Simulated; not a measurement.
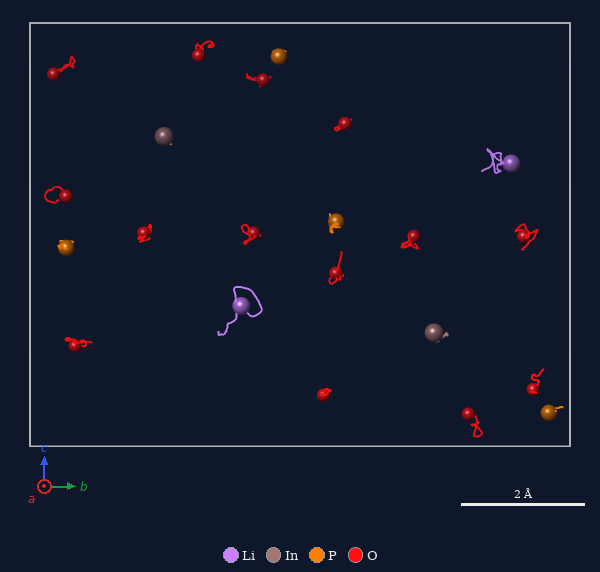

A Born-Oppenheimer molecular dynamics run of a 22-atom cell of LiInP$_{2}$O$_{7}$ (set up in P2_1), 150 fs long. Lines trace each atom's path, in the colour of its element; spheres stand at the starting positions. Seen along the a axis in the simulation cell.

Theory: DFT PBE, scalar-relativistic, plane waves, PAW. Run with plane-wave cutoff 420 eV; k-point mesh 2 × 1 × 2; Fermi-Dirac smearing 0.05 eV; Langevin thermostat (NVT); set temperature 900 K; time step 1.5 fs; friction 0.05 per fs.

What do the traces tell about the motion?

In the second half of the run the atoms are, in the root-mean-square, this far from where they began (common drift taken out): Li 0.41 Å, O 0.25 Å, In 0.21 Å, P 0.15 Å. The run lasts only 150 fs, too short to tell vibration from diffusion.

The run took 11 min on 1 thread of Arm Neoverse V1 (shared host), peak memory 0.62 GiB.
